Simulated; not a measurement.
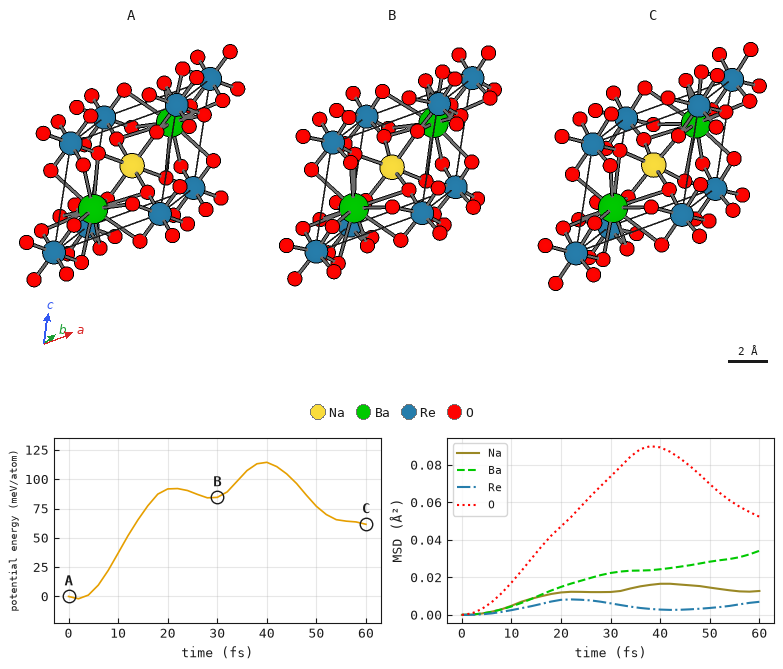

Molecular dynamics of a 10-atom cell of Ba$_{2}$NaReO$_{6}$ (set up in Fm-3m), 60 fs long. Frames (A at 0 fs, B at 30 fs, C at 60 fs) and the history of the run. Style: ball-and-stick. Shown: the reduced simulation cell, slightly off an axis. Bonds to atoms that aren't drawn are left out. Lengths and directions refer to the drawn axes.

All numbers below come from DFT, PAW plane waves, PBE. Set-up: plane-wave cutoff 420 eV; k-point mesh 3 × 3 × 3; cold smearing 0.15 eV; Langevin thermostat (NVT); set temperature 1200 K; time step 2 fs.

Input
```yaml
crystal:
  lattice:
    - [0.0, 4.143996, 4.143996]
    - [4.143996, 0.0, 4.143996]
    - [4.143996, 4.143996, 0.0]
  atoms:
    - { symbol: Na, position: [0.5, 0.5, 0.5] }
    - { symbol: Ba, position: [0.25, 0.25, 0.25] }
    - { symbol: Ba, position: [0.75, 0.75, 0.75] }
    - { symbol: Re, position: [0.0, 0.0, 0.0] }
    - { symbol: O, position: [0.776, 0.224, 0.224] }
    - { symbol: O, position: [0.224, 0.776, 0.224] }
    - { symbol: O, position: [0.224, 0.776, 0.776] }
    - { symbol: O, position: [0.776, 0.224, 0.776] }
    - { symbol: O, position: [0.224, 0.224, 0.776] }
    - { symbol: O, position: [0.776, 0.776, 0.224] }
kpoints:
  mp_grid: { grid: [3, 3, 3] }
magnetization:
  spin_polarized: false
scf:
  occupations: { method: cold, width: 0.15 }
hamiltonian:
  pseudopotentials: { kind: paw }
  xc: pbe
basis:
  ecutwfc: 420
md:
  timestep: 2.0
  n_steps: 30
  ensemble: nvt_langevin
  temperature: 1200.0
  initial_velocities: maxwell_boltzmann
  seed: 768102
```

Run as
```bash
dft run input.yaml --threads 2 --pin off --max-ram 2560MiB --backend cpu --events-out ev --progress --plain --runs-dir out
```

What happens in this trajectory?

Answer. In the second half of the run the atoms are, in the root-mean-square, this far from where they began (common drift taken out): O 0.27 Å, Ba 0.16 Å, Na 0.12 Å, Re 0.07 Å. The run lasts only 60 fs, too short to tell vibration from diffusion. The mean temperature in the second half is 853 K (standard deviation 152 K). The potential energy still changes at the end, so equilibrium isn't shown. The potential energy in the second half lies on average 87.9 meV per atom above the first frame.

Cost: 57 s on 2 threads of Intel(R) Xeon(R) 6975P-C (Granite Rapids), with other jobs on the host, peak memory 0.54 GiB.
